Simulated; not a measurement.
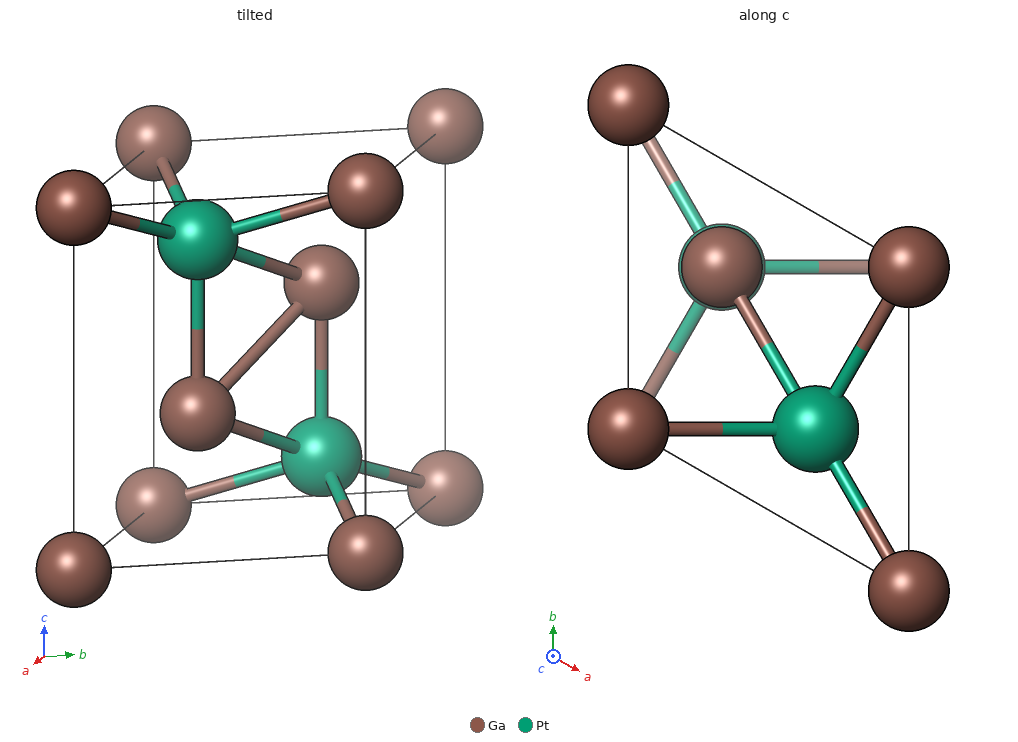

This ball-and-stick model is shown slightly off an axis and along the c axis. The outline marks the conventional unit cell. Cell: a = 4.24 Å, b = 4.24 Å, c = 5.22 Å, α = 90.00°, β = 90.00°, γ = 120.00°.

The starting point was a structure as deposited in the Crystallography Open Database. Earlier steps of the study, as a rule a relaxation of our own, may have changed the cell and positions, so they can lie some per cent off the listed ones. The program was used for an electronic-structure calculation on it.

Q: In words:

A: The structure is one of Ga₃Pt₂. The lattice is primitive hexagonal and the space group P-3m1 (No. 164). One cell contains 3 Ga, 2 Pt, 5 atoms in all. Neighbours within bonding distance: Ga 6 to 8 (mean 7.3) and Pt 8. Some metal-metal contacts may not be counted.

Method used: DFT PBEsol, scalar-relativistic, plane waves, PAW. It ran with wavefunction cutoff 420 eV, k-point mesh 12×12×8, Gaussian smearing of 0.1 eV, no spin polarisation.

Q: How large a gap does the method give, if there is one?

A: No gap: in this calculation bands cross the Fermi level.

Q: How charged are the atoms, by the Bader scheme?

A: Ga +0.69 to +0.72 e; Pt -1.05 e.

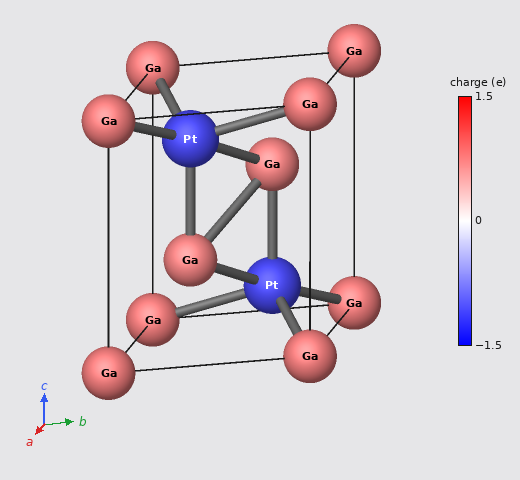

The atoms coloured by those charges. The run's cell of 5 atoms is drawn.

Q: Is the structure relaxed at this level of theory?

A: Yes. All forces vanish to within 0.01 eV/Å. The pressure is 0.0 GPa, close to zero.

Timing: a run of the PBEsol single point behind this (5 atoms in its input) took 2.3 min of wall time on one thread of Arm Neoverse V2, with a peak memory of 1 GiB. Command: `dft run input.yaml --threads 1 --pin off --max-ram 2560MiB --backend cpu --events-out ev --progress --plain --runs-dir out`. The host was shared with other jobs. The program was a development build.
